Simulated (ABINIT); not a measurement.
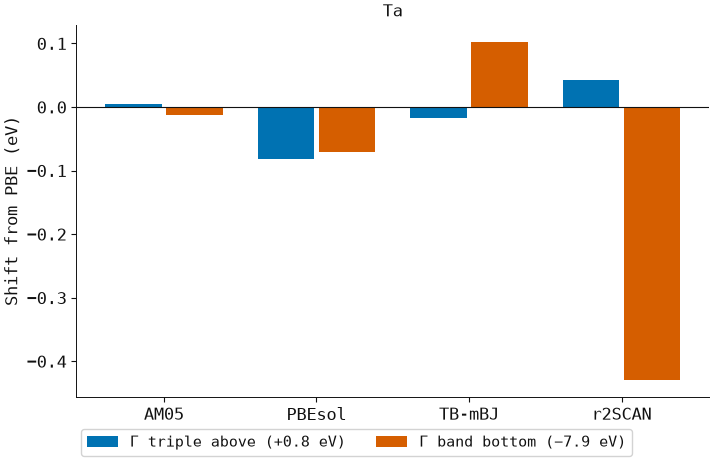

Levels near the Fermi level of bcc Ta, space group Im-3m, 1 atom in the primitive cell (cubic a = 3.303 Å), a metal, by five methods on one cell, as shifts from PBE. Each level is counted from the Fermi level of its run and named by k point, degeneracy (spin aside) and side; the legend gives its PBE energy; the band bottom is the lowest valence level above the core-like shells.

### Which method departs most from PBE, and how?

r2SCAN: it moves Γ triple above by +0.04 eV and Γ band bottom by −0.43 eV. At these levels the other methods stay within 0.10 eV of PBE.

### How does the occupied bandwidth compare?

The Fermi level lies 7.93 eV (AM05), 7.91 eV (PBE), 7.99 eV (PBEsol), 7.81 eV (TB-mBJ) and 8.34 eV (r2SCAN) above the band bottom.

| method | Γ triple above (eV) | Γ band bottom (eV) |
| --- | --- | --- |
| AM05 | 0.76 | −7.93 |
| PBE | 0.75 | −7.91 |
| PBEsol | 0.67 | −7.99 |
| TB-mBJ | 0.73 | −7.81 |
| r2SCAN | 0.79 | −8.34 |

Settings. AM05: JTH PAW PBE v2.0, 11×11×11 k mesh, 517 eV cutoff, Fermi-Dirac smearing of 0.05 eV (ABINIT). PBE: JTH PAW PBE v2.0, 11×11×11 k mesh, 517 eV cutoff, Fermi-Dirac smearing of 0.05 eV (ABINIT 10.8.3 (patched build)). PBEsol: JTH PAW PBE v2.0, 9×9×9 k mesh, 517 eV cutoff, Fermi-Dirac smearing of 0.05 eV (ABINIT 10.8.3 (patched build)). TB-mBJ: JTH PAW LDA v2.0, 11×11×11 k mesh, 490 eV cutoff, Fermi-Dirac smearing of 0.05 eV (ABINIT 10.8.3 (patched build)). r2SCAN: JTH PAW PBE v2.0, 9×9×9 k mesh, 490 eV cutoff, Fermi-Dirac smearing of 0.05 eV (ABINIT). No run carries moments or holds spin-orbit coupling.

Spin-orbit coupling is left out, which matters for Ta. AM05, PBEsol, TB-mBJ and r2SCAN: the PAW data sets were made with another functional. PBEsol and r2SCAN: the k mesh is thin for a metal, so its Fermi level is uncertain by some hundredths of an eV. TB-mBJ: the constant c of TB-mBJ comes from the pseudo density here, which moves gaps by up to 0.3 eV between sets of potentials. The meshes or smearings differ, which moves the Fermi levels by some hundredths of an eV or more.

Wall times: PBEsol single point, 8.7 s; PBE single point, 9.5 s; AM05 band structure, 21 s; r2SCAN single point, 21 s; TB-mBJ band structure, 2 min. They ran on one thread of various Arm Neoverse and Intel Xeon processors. Launch command: `abinit run.abi > log 2>&1`. This isn't a like-for-like benchmark. The hosts were shared with other jobs.
